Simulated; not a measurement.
```cif
data_structure
_symmetry_space_group_name_H-M 'P 1'
_symmetry_Int_Tables_number 1
_cell_length_a 3.3830
_cell_length_b 5.0303
_cell_length_c 3.7179
_cell_angle_alpha 90.000
_cell_angle_beta 90.000
_cell_angle_gamma 90.000
_cell_volume 63.27
loop_
_atom_site_label
_atom_site_type_symbol
_atom_site_fract_x
_atom_site_fract_y
_atom_site_fract_z
_atom_site_occupancy
P1 P 0.00000 0.75000 0.05331 1
P2 P 0.50000 0.25000 0.55331 1
P3 P 0.00000 0.25000 0.94669 1
P4 P 0.50000 0.75000 0.44669 1
```

Space group Imma; a cell that goes back to a database of computed crystals (as listed there, or changed since), not necessarily the ambient phase; not relaxed (largest force 0.4 eV/Å).

The calculation used DFT PBEsol, scalar-relativistic, plane waves, PAW.

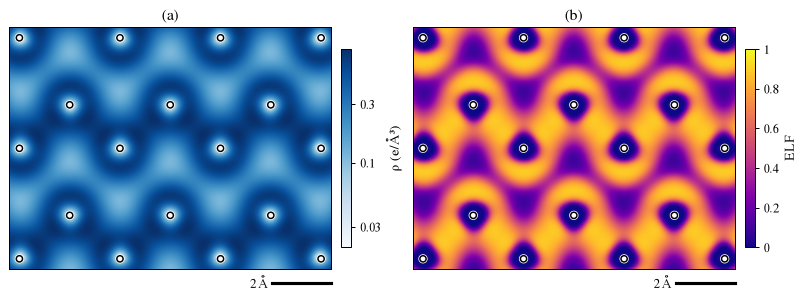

P. (a) valence electron density; (b) electron localisation function on the (010) plane of the conventional cell. Circles mark the nuclei in the plane (P).

In a PAW calculation such maps are meaningful between the atoms, not at the nuclei.

Question: Describe what can be read from this map.

Answer: The plane passes through P nuclei. P–P (2.24 Å): ρ at the midpoint is about 0.74 e/Å³; the ELF peaks at about 0.90 between the atoms. Between the atoms the lowest density in this plane is 0.11 e/Å³.

A run of the PBEsol single point behind this (2 atoms in its input) took 14 s (wall time) on one thread of Intel Xeon Platinum 8488C (Sapphire Rapids), with a peak memory of 0.56 GiB. The command was `dft run input.yaml --threads 1 --pin off --max-ram 2560MiB --backend cpu --events-out ev --progress --plain --runs-dir out`. The host was shared, so the time is rough. The program was a development build.
